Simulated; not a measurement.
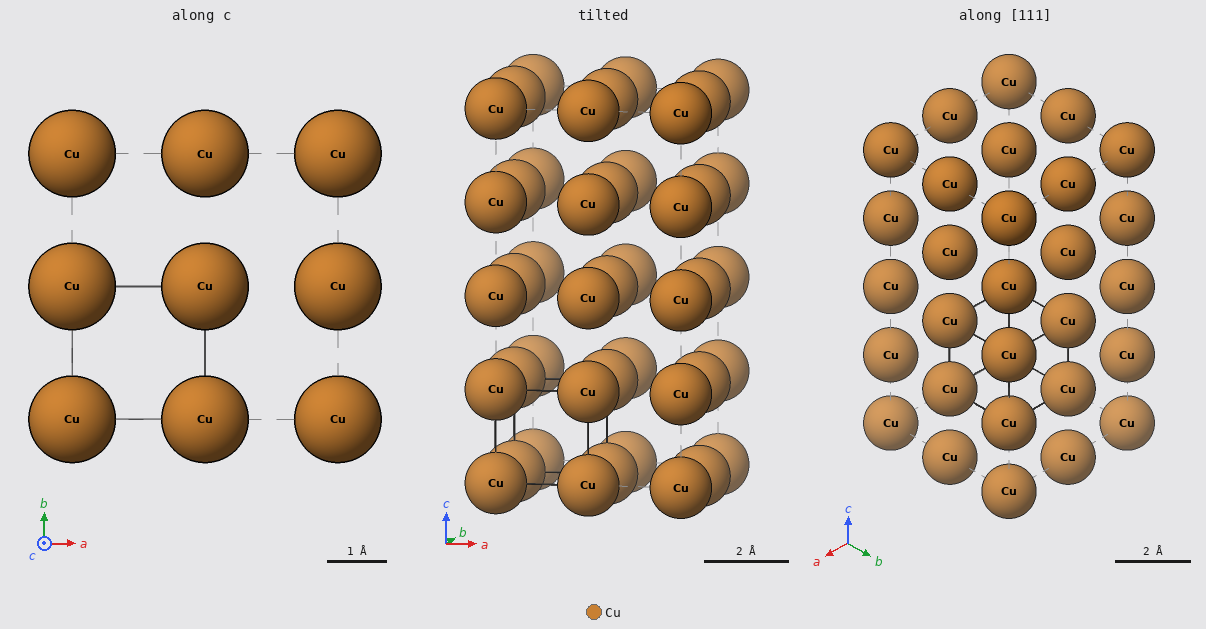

Shown here is a spheres-only view of the crystal, taken along the c axis, slightly off an axis and along [111]. Shown are 2×2×4 repeats of the conventional unit cell, one of them outlined in solid lines. Cell: a = 2.253 Å, b = 2.253 Å, c = 2.253 Å, α = 90.00°, β = 90.00°, γ = 90.00°.

Describe the arrangement of the atoms.

- The element is copper.
- Its lattice is primitive cubic, its space group Pm-3m (No. 221).
- It belongs to the family called simple cubic (α-Po type).
- The cell holds one atom.
- The coordination shell of Cu holds six Cu in an octahedral arrangement at about 2.3 Å.

It goes back to a structure as deposited in the Crystallography Open Database. The cell was then strained or its atoms displaced on purpose. It went into a calculation with the program.

At this level of theory the run's own cell isn't at rest (compressed, at 26 GPa), so its distances can differ from those at equilibrium, the more so the softer the solid.

The r2SCAN single point behind this needed 53 s of wall time on one thread of Intel Xeon at 2.5 GHz (Skylake/Cascade Lake), with a peak memory of 0.49 GiB. The host was shared with other jobs. The program was a development build.
